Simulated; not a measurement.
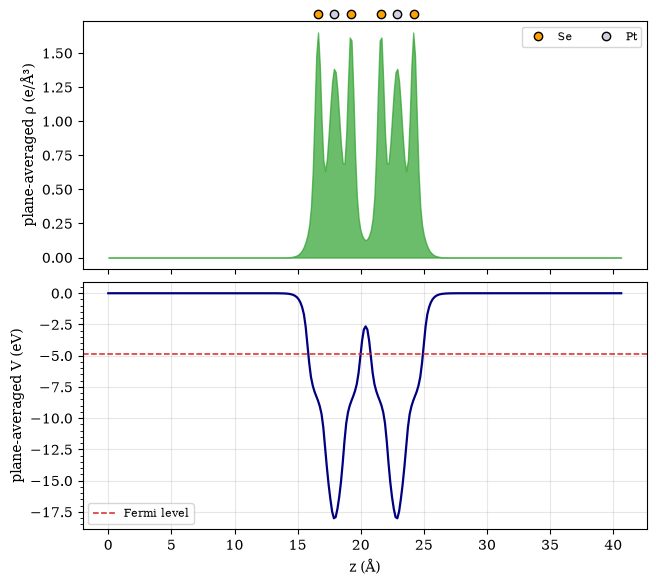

The picture shows: PtSe₂ (slab). Plane average of the electrostatic potential energy of an electron and of the valence charge density (pseudo) across the slab. Circles mark the heights of the atoms.

These are results of DFT r2SCAN, scalar-relativistic, plane waves, PAW, not measurements.

### How far above the Fermi level of the calculation is the vacuum level?

4.9 eV. The slab has a gap, so the Fermi level lies inside it and this isn't a work function in the metallic sense.

### What are the slab's thickness and the vacuum gap?

The outermost nuclei are 7.6 Å apart, in 6 atomic planes; the empty part of the cell is 33.2 Å wide.

Run time: the run behind this (6 atoms in its input) took 33 s (wall time) on 2 threads of Intel Xeon 6975P-C (Granite Rapids), with a peak memory of 2.1 GiB. The host was shared, so the time is rough. The program was a development build.
